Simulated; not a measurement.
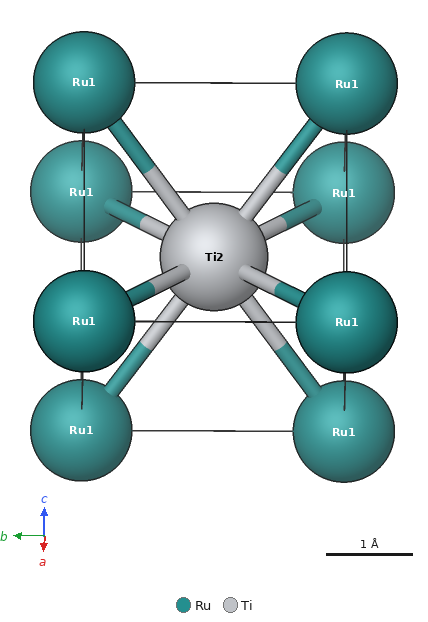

The input geometry of run 1 (ball-and-stick view of the cell of the calculation, seen at an oblique angle; atoms are numbered from 1 in the order of the input). An atom can appear more than once, as a periodic image. Near neighbours in the periodic cell (some may lie outside the picture): Ru has 8 Ti at 2.66 Å; Ti has 8 Ru at 2.66 Å.

**TiRu: one change and its effect**

System: TiRu (Pm-3m, 2 atoms in the cell).
Method of run 1: Kohn-Sham DFT of a periodic cell, LDA, built-in PAW, no spin polarisation.

The structure derives from an entry of the Crystallography Open Database. Text and figures count atoms from 1; the logs count them from 0 in places.

### Input file, run 1
```yaml
crystal:
  lattice:
    - [3.067, 0.0, 0.0]
    - [0.0, 3.067, 0.0]
    - [0.0, 0.0, 3.067]
  atoms:
    - { symbol: Ru, position: [0.0, 0.0, 0.0] }
    - { symbol: Ti, position: [0.5, 0.5, 0.5] }
hamiltonian:
  xc: lda
  pseudopotentials: { kind: paw }
kpoints:
  mp_grid: { grid: [9, 9, 9] }
scf:
  occupations: { method: fermi_dirac, width: 0.05 }
output:
  forces: true
  stress: true
  eigenvalues: true
  write_density: true
  write_potential: true
  elf: true
  volumetric_format: npy
relax:
  f_tol: 0.01
  max_steps: 40
  cell: { stress_tol: 0.05 }
```

Launched with:
```bash
dft run input.yaml --threads 2 --pin off --max-ram 5632MiB --backend cpu --events-out ev --progress --plain --runs-dir out
```

Hardware: 2 threads of Intel Xeon @ 2.50GHz (Skylake/Cascade Lake), 189 GiB of memory available, shared host.

### Output, shortened to warnings, some set-up lines, iterations and results (run 1)
```
Basis set: ecut = 420 eV, 587 PW (Γ)
Symmetry: 48 space group operations
k-points: 35 of 729
Initial density: superposition of atomic densities (neutral atoms: chi_scale 0, normalization atom), corrected by the library's trained network
[...]
SCF iter   1: F=—  HF=-8210.093779 eV  |F-HF|=—  |Δ(HF+E_count)|=         —  Δρ=1.12e-2  dr2=5.36e-2  ethr=1.77e-3  ⟨swp⟩=4.9  Hψ=2530  notcnv=0
SCF iter   2: F=—  HF=-8210.088834 eV  |F-HF|=—  |Δ(HF+E_count)|=   4.94e-3  Δρ=3.76e-3  dr2=5.04e-3  ethr=1.91e-4  ⟨swp⟩=2.0  Hψ=1045  notcnv=0
SCF iter   3: F=—  HF=-8210.088308 eV  |F-HF|=—  |Δ(HF+E_count)|=   5.26e-4  Δρ=1.50e-3  dr2=8.09e-4  ethr=1.80e-5  ⟨swp⟩=2.0  Hψ=987  notcnv=0
SCF iter   4: F=—  HF=-8210.088240 eV  |F-HF|=—  |Δ(HF+E_count)|=   6.81e-5  Δρ=1.47e-4  dr2=2.38e-6  ethr=2.89e-6  ⟨swp⟩=1.9  Hψ=721  notcnv=0
SCF iter   5: F=—  HF=-8210.088244 eV  |F-HF|=—  |Δ(HF+E_count)|=   3.88e-6  Δρ=1.32e-5  dr2=2.87e-8  ethr=8.50e-9  ⟨swp⟩=1.9  Hψ=832  notcnv=0
[... 30 lines ...]
SCF iter   4: F=—  HF=-8210.128903 eV  |F-HF|=—  |Δ(HF+E_count)|=  1.95e-10  Δρ=8.04e-7  dr2=1.76e-10  ethr=2.40e-12  ⟨swp⟩=2.0  Hψ=1101  notcnv=0
SCF iter   5: F=-8210.128903 eV  HF=-8210.128903 eV  |F-HF|=0.00e0  |Δ(HF+E_count)|=  4.55e-11  Δρ=1.16e-7  dr2=1.54e-12  ethr=1.00e-12  ⟨swp⟩=2.1  Hψ=842  notcnv=0
SCF iter   6: F=-8210.128903 eV  HF=-8210.128903 eV  |F-HF|=0.00e0  |Δ(HF+E_count)|=    0.00e0  Δρ=7.74e-9  dr2=4.30e-15  ethr=1.00e-12  ⟨swp⟩=3.0  Hψ=2375  notcnv=0
SCF 5 converged in 6 iterations: F = -8210.128903 eV  dr2 = 4.30e-15
relax step   5: F+E_penalty+E_count = -8210.12890333 eV  Δ(F+E_penalty+E_count) = +2.812e-4 eV  max|allowed force component| = 6.903e-30 eV/Å  Δτ_max = 0.0000 Å  P = -0.017 …
basis re-selected at this cell: Δ(F+E_penalty+E_count) = +2.812e-4 eV, ΔP = -0.010 GPa vs the last step (what re-selecting the basis moved, of the pressure what is left beyond the Pulay correction that the steps carried, after the strain that the cell walked since its last selection, with what the …
SCF converged after 6 iterations
Free energy (F): -8210.128903 eV
Harris-Foulkes:  -8210.128903 eV  (|F-HF|=0.00e0)
Internal energy: -8210.124963 eV  (E = F + TS)
E sigma→0 (E₀):  -8210.126933 eV
Entropy (-TS):   -0.003940 eV (-1.970 meV/atom)
Fermi energy:    19.937558 eV
--- Per-component energies (eV) ---
  E_band       = -188.060220
  E_kinetic    = 791.963725
  E_local      = -2012.874099  (includes V_loc(G=0)·N_el)
  E_nonlocal   = 359.176843
  E_hartree    = 716.885185
  E_xc         = -288.567079
  E_vxc        = -363.644594  (∫ρ·V_xc dr)
  E_paw        = -4340.307898  (= ΣΔE_a)
  E_vpaw       = -396.452350  (= ΣTr[D̂ρ^β])
  E_aug_tail   = -0.000113  (compensation charges beyond the density's cutoff)
  E_ewald      = -3437.299161
  E_core_change = 0.897635  (= ΣΔE_core)
  E_smearing   = -0.003940  (= −TS)
  E_closure    = 0.000000  (closes the sum)
  Σ components = -8210.128903   (vs F -8210.128903, Δ=0.00e0)
--- Forces (eV/Å), atoms counted from 1 ---
  atom   1  Ru     0.00000000     0.00000000     0.00000000
  atom   2  Ti    -0.00000000    -0.00000000     0.00000000
  max |Σ_I F_I| component: 1.35e-29 eV/Å
--- Stress (GPa, compression-positive) ---
       -0.016668       0.000000      -0.000000
        0.000000      -0.016668      -0.000000
       -0.000000      -0.000000      -0.016668
  P = ⅓ Tr σ = -0.0167 GPa (-0.167 kbar)
--- Relaxed structure (4 steps of the walk, 4 accepted, 1 SCFs on fresh bases) ---
  F+E_penalty+E_count = -8210.12890333 eV   max|allowed force component| = 6.903e-30 eV/Å   (the final SCF, on the basis selected at the relaxed cell)
  cell:  # Å, volume = 27.6050 Å³
    - [3.022243064256714, -1.7654357823549661e-34, 1.131483842327501e-33]
    - [-6.9012489673875946e-34, 3.022243064256714, 0.0]
    - [1.131483842327501e-33, 0.0, 3.022243064256714]
  atoms:
    - { symbol: Ru, position: [2.6164682430703316e-36, 9.811755911643138e-37, 6.541170607759116e-37] }
    - { symbol: Ti, position: [0.5, 0.5, 0.5] }
```

Run 2 used a changed input.

### The two runs side by side

| quantity | run 1 | run 2 |
| --- | --- | --- |
| outcome | converged | converged |
| free energy per atom (eV) | −4105.0645 | −4189.9282 |
| energy per atom, smearing taken to zero (eV) | −4105.0635 | −4189.9275 |
| gap on the mesh (eV) | 0.00 | 0.00 |
| pressure (GPa) | −0.02 | −0.01 |
| volume per atom (Å³) | 13.80 | 14.64 |
| largest force (eV/Å) | 0.000 | 0.000 |
| SCF iterations | 30 | 33 |
| irreducible k-points | 35 | 35 |
| wall time (shared host) | 11 s | 9.2 s |

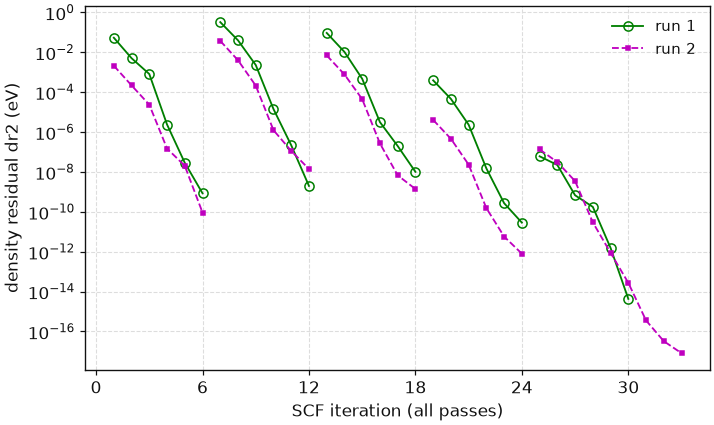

Convergence of the two runs: density residual dr2 against the SCF iteration. A break in a curve parts two SCF passes. Run 1 takes 30 iterations in all, and run 2 takes 33.

Which change of the input explains these differences?

The change (lines with − go, lines with + come):
```diff
-  xc: lda
+  xc: pbe
```

The total energies belong to different methods, so their difference says nothing on which is more stable or more accurate. The volume per atom goes from 13.80 to 14.64 Å³. The functional changes from LDA to PBE. The SCF takes 33 iterations over all geometry steps against 30.

### Output, shortened to warnings, some set-up lines, iterations and results (run 2)
```
Basis set: ecut = 420 eV, 587 PW (Γ), exchange–correlation on 48×48×48 points (8 copies of the dense FFT grid, shifted against one another)
Symmetry: 48 space group operations
k-points: 35 of 729
Initial density: superposition of atomic densities (neutral atoms: chi_scale 0, normalization atom), corrected by the library's trained network
[...]
SCF iter   1: F=—  HF=-8379.851975 eV  |F-HF|=—  |Δ(HF+E_count)|=         —  Δρ=2.34e-3  dr2=2.12e-3  ethr=1.77e-3  ⟨swp⟩=4.8  Hψ=2531  notcnv=0
SCF iter   2: F=—  HF=-8379.852177 eV  |F-HF|=—  |Δ(HF+E_count)|=   2.02e-4  Δρ=9.11e-4  dr2=2.18e-4  ethr=7.58e-6  ⟨swp⟩=2.1  Hψ=1361  notcnv=0
SCF iter   3: F=—  HF=-8379.852196 eV  |F-HF|=—  |Δ(HF+E_count)|=   1.94e-5  Δρ=2.93e-4  dr2=2.34e-5  ethr=7.80e-7  ⟨swp⟩=2.5  Hψ=979  notcnv=0
SCF iter   4: F=—  HF=-8379.852210 eV  |F-HF|=—  |Δ(HF+E_count)|=   1.32e-5  Δρ=5.23e-5  dr2=1.49e-7  ethr=8.37e-8  ⟨swp⟩=2.4  Hψ=948  notcnv=0
SCF iter   5: F=-8379.852210 eV  HF=-8379.852210 eV  |F-HF|=1.51e-8  |Δ(HF+E_count)|=   2.41e-7  Δρ=8.99e-6  dr2=2.02e-8  ethr=5.33e-10  ⟨swp⟩=2.1  Hψ=1094  notcnv=0
[... 33 lines ...]
SCF iter   7: F=-8379.856383 eV  HF=-8379.856383 eV  |F-HF|=0.00e0  |Δ(HF+E_count)|=  1.82e-12  Δρ=2.35e-9  dr2=3.55e-16  ethr=1.00e-12  ⟨swp⟩=1.0  Hψ=630  notcnv=0
SCF iter   8: F=-8379.856383 eV  HF=-8379.856383 eV  |F-HF|=0.00e0  |Δ(HF+E_count)|=    0.00e0  Δρ=7.55e-10  dr2=3.25e-17  ethr=1.00e-12  ⟨swp⟩=1.0  Hψ=630  notcnv=0
SCF iter   9: F=-8379.856383 eV  HF=-8379.856383 eV  |F-HF|=1.82e-12  |Δ(HF+E_count)|=    0.00e0  Δρ=1.98e-10  dr2=8.11e-18  ethr=1.00e-12  ⟨swp⟩=2.0  Hψ=1513  notcnv=0
SCF 5 converged in 9 iterations: F = -8379.856383 eV  dr2 = 8.11e-18
relax step   5: F+E_penalty+E_count = -8379.85638280 eV  Δ(F+E_penalty+E_count) = -1.337e-4 eV  max|allowed force component| = 2.367e-30 eV/Å  Δτ_max = 0.0000 Å  P = -0.009 …
basis re-selected at this cell: Δ(F+E_penalty+E_count) = -1.337e-4 eV, ΔP = -0.009 GPa vs the last step (what re-selecting the basis moved, of the pressure what is left beyond the Pulay correction that the steps carried, after the strain that the cell walked since its last selection, with what the …
SCF converged after 9 iterations
Free energy (F): -8379.856383 eV
Harris-Foulkes:  -8379.856383 eV  (|F-HF|=1.82e-12)
Internal energy: -8379.853678 eV  (E = F + TS)
E sigma→0 (E₀):  -8379.855030 eV
Entropy (-TS):   -0.002705 eV (-1.352 meV/atom)
Fermi energy:    18.942470 eV
--- Per-component energies (eV) ---
  E_band       = -218.357220
  E_kinetic    = 788.383366
  E_local      = -2098.061955  (includes V_loc(G=0)·N_el)
  E_nonlocal   = 349.478427
  E_hartree    = 748.284984
  E_xc         = -289.245039
  E_vxc        = -362.789128  (∫ρ·V_xc dr)
  E_paw        = -4507.881483  (= ΣΔE_a)
  E_vpaw       = -391.937833  (= ΣTr[D̂ρ^β])
  E_aug_tail   = -0.000065  (compensation charges beyond the density's cutoff)
  E_ewald      = -3370.811913
  E_smearing   = -0.002705  (= −TS)
  E_closure    = 0.000000  (closes the sum)
  Σ components = -8379.856383   (vs F -8379.856383, Δ=0.00e0)
--- Forces (eV/Å), atoms counted from 1 ---
  atom   1  Ru     0.00000000     0.00000000     0.00000000
  atom   2  Ti    -0.00000000     0.00000000    -0.00000000
  max |Σ_I F_I| component: 4.73e-30 eV/Å
--- Stress (GPa, compression-positive) ---
       -0.009000      -0.000000       0.000000
       -0.000000      -0.009000       0.000000
        0.000000       0.000000      -0.009000
  P = ⅓ Tr σ = -0.0090 GPa (-0.090 kbar)
--- Relaxed structure (4 steps of the walk, 4 accepted, 1 SCFs on fresh bases) ---
  F+E_penalty+E_count = -8379.85638280 eV   max|allowed force component| = 2.367e-30 eV/Å   (the final SCF, on the basis selected at the relaxed cell)
  cell:  # Å, volume = 29.2709 Å³
    - [3.0818549997131472, 1.9961461402763537e-34, 3.2199141257724095e-34]
    - [-5.717604522399605e-35, 3.0818549997131472, 3.209883240645393e-35]
    - [-1.915899059260219e-34, 3.209883240645393e-35, 3.0818549997131472]
  atoms:
    - { symbol: Ru, position: [-2.779997508319934e-36, -3.270585303891457e-37, -1.6352926519427539e-37] }
    - { symbol: Ti, position: [0.5, 0.5, 0.5] }
```
